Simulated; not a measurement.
The calculation's input:

```
crystal:
  lattice:
    - [3.9614601412, -0.0493201788, 0.0]
    - [-0.0493201788, 3.9614601412, 0.0]
    - [0.0, 0.0, 3.9614601412]
  atoms:
    - { symbol: Nb, position: [0.0, 0.0, 0.0] }
    - { symbol: Ag, position: [0.5, 0.5, 0.5] }
    - { symbol: O, position: [0.5, 0.0, 0.0] }
    - { symbol: O, position: [0.0, 0.5, 0.0] }
    - { symbol: O, position: [0.0, 0.0, 0.5] }
kpoints:
  mp_grid: { grid: [6, 6, 6] }
  band_path:
    path:
      - [0.0, 0.0, 0.0]
      - [0.0, 0.5, 0.0]
      - [0.5, 0.5, 0.0]
      - [0.5, 0.5, 0.5]
      - [0.0, 0.0, 0.5]
    npoints: 1
hamiltonian:
  xc: pbe
scf:
  occupations: { method: fermi_dirac, width: 0.02 }
  n_extra_bands: 5
output:
  forces: true
  stress: true
  eigenvalues: true
  write_density: true
  write_potential: true
  elf: true
  volumetric_format: npy
```

Command:

```sh
dft run input.yaml --threads 4 --pin off --max-ram 4608MiB --backend cpu --events-out ev --progress --plain --runs-dir out
```

Below, planes, directions and counts refer to the conventional cell (a = 5.53 Å, b = 5.67 Å, c = 3.96 Å, α = 90.00°, β = 90.00°, γ = 90.00°).

Space group Cmmm; a structure from a database of computed crystals, not necessarily the ambient phase; started from the database structure prototype, which need not be the ambient phase; changed on purpose from its base cell (shear xy strain -2.5%); computed pressure about 5 GPa in this cell.

Level of theory: DFT, PBE, plane waves, PAW.

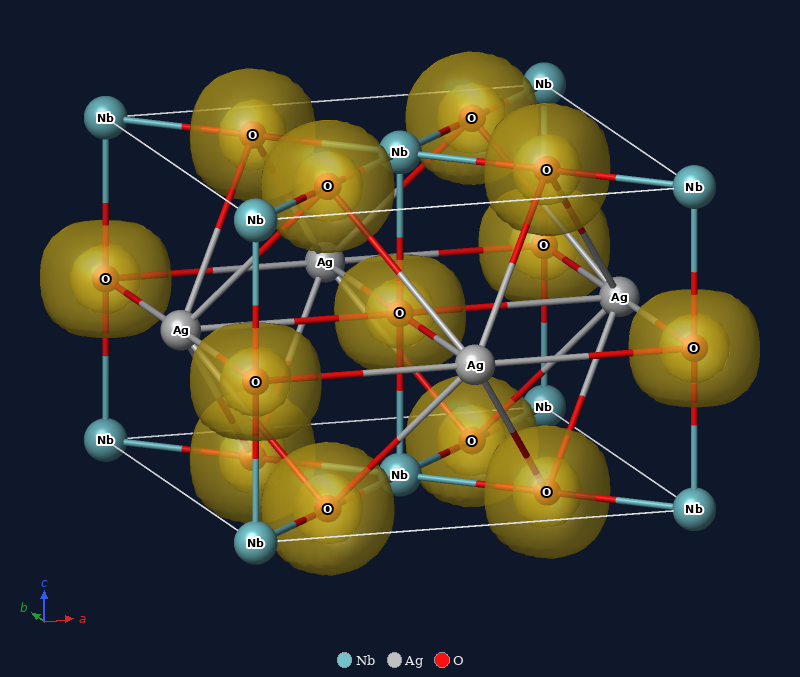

NbAgO3. Isosurface of the ELF at 0.75 (yellow), seen slightly off an axis. Only the valence region is drawn (cores and ρ < 0.01 e/Å³ removed). Sticks mark near contacts.

In a PAW calculation such maps are meaningful between the atoms, not at the nuclei.

Where are the electrons localised?

Answer. At this value the surface marks out six regions wrapped around O (the valence shell of each), counted in one cell of 10 atoms. Regions shared between cells count once. Along the contacts the grid gives the following. Nb–O (1.98 Å): the ELF peaks at about 0.85 in the valence shell of O, 0.6 Å from its nucleus, and drops to about 0.25 between the two atoms: no shared electron pair shows on this line. Ag–O (2.77 Å): the ELF is about 0.05 at the midpoint; no shared electron pair shows on this line.

Timing: the PBE single point behind this (5 atoms in its input) took 2.3 s (wall time) on 4 threads of Arm Neoverse V1, with a peak memory of 0.4 GiB. The host was shared, and the program was a development build.
